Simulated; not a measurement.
Input of the run:

```yaml
crystal:
  lattice:
    - [4.2853274191, 0.0, 0.0]
    - [0.0, 4.2853274191, 0.0]
    - [0.0, 0.0, 10.99069213]
  atoms:
    - { symbol: Sn, position: [0.0, 0.5, 0.62777089] }
    - { symbol: Sn, position: [0.5, 0.0, 0.37222911] }
    - { symbol: Se, position: [0.0, 0.5, 0.38396051] }
    - { symbol: Se, position: [0.5, 0.0, 0.61603949] }
kpoints:
  mp_grid: { grid: [6, 6, 3] }
  band_path:
    path:
      - [0.0, 0.0, 0.0]
      - [0.0, 0.5, 0.0]
      - [0.5, 0.5, 0.0]
      - [0.0, 0.0, 0.0]
      - [0.0, 0.0, 0.5]
      - [0.0, 0.5, 0.5]
      - [0.5, 0.5, 0.5]
      - [0.0, 0.0, 0.5]
    npoints: 12
scf:
  occupations: { method: fermi_dirac, width: 0.05 }
hamiltonian:
  xc: lda
  pseudopotentials: { kind: all_electron, lapw: { basis_error: 0.002 } }
output:
  forces: true
  stress: true
  eigenvalues: true
```

System: a single layer of SnSe, 4 atoms in the cell.

Method: LDA, all-electron LAPW, no spin polarisation, no spin-orbit coupling, 6×6×3 k mesh, Fermi-Dirac smearing of 0.05 eV.

What does the calculation give for the electronic structure? The path is Γ–X–M–Γ.

A semiconductor. The gap along this path is 0.86 eV and direct: both edges lie between Γ and X. The top valence band spans 1.8 eV and the lowest conduction band 2.6 eV. The direct gaps are 1.73 eV at X, 1.85 eV at Γ and 5.31 eV at M.

Spin-orbit coupling is left out, which matters for Sn and Se. LDA, GGA and most meta-GGA functionals understate gaps.

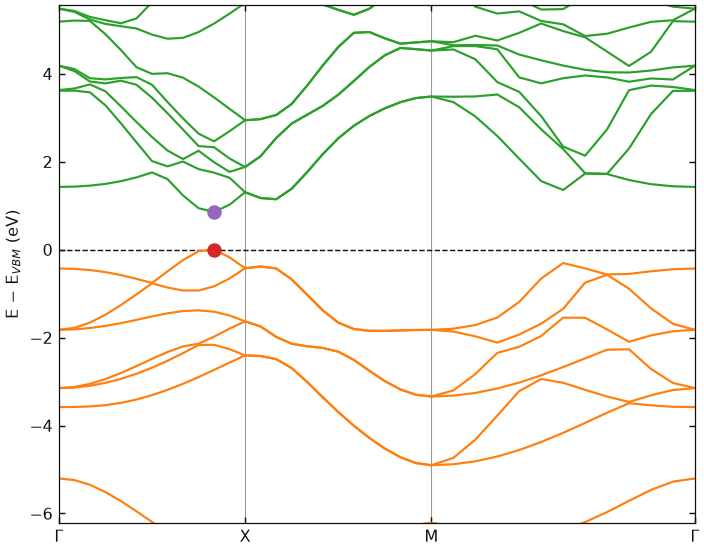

Band structure. Energies are counted from the top of the valence band.

Cost: a run of the LDA band structure behind this (4 atoms in its input) took 54 s (wall time) on 2 threads of Arm Neoverse V2, with a peak memory of 0.54 GiB. The command was `dft run input.yaml --threads 2 --pin off --max-ram 8192MiB --backend cpu --events-out ev --progress --plain --runs-dir out`. The host was shared with other jobs. The program was a development build.
